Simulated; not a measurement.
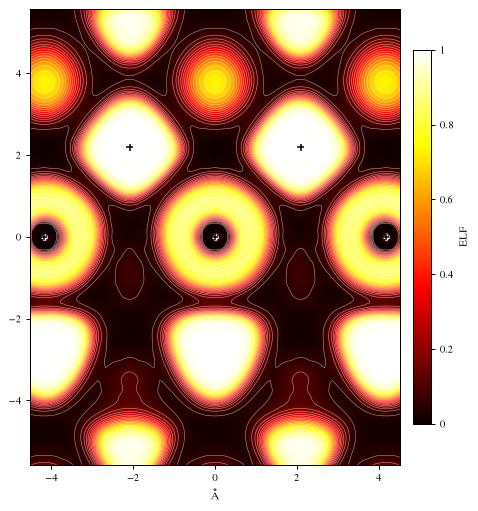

The electron localisation function on a plane through atoms (crosses mark nuclei in the plane).

Theory: DFT, PBE, plane-wave PAW, default files, scalar-relativistic.

Candidates:
A. SiO$_{2}$, a = 7.08 Å, b = 7.08 Å, c = 7.08 Å, α = 90.00°, β = 90.00°, γ = 90.00°. Space group P2₁3; a structure from a database of computed crystals, not necessarily the ambient phase.
B. BaH$_{2}$, a = 6.84 Å, b = 4.18 Å, c = 7.89 Å, α = 90.00°, β = 90.00°, γ = 90.00°. Space group Pnma; a structure from a database of computed crystals, not necessarily the ambient phase.

### Which candidate gave the map?

Candidate B: BaH$_{2}$ on the (101) plane of the conventional cell, which holds Ba and H. Ba–H (3.02 Å): the ELF climbs to about 1 towards the hydrogen.

Time and hardware: of two timed runs behind this (inputs of 12 to 24 atoms), the shorter took 41 s of wall time and the longer 51 s, on 1 to 4 threads of Arm Neoverse V2. The hosts were shared with other jobs. The program was a development build.
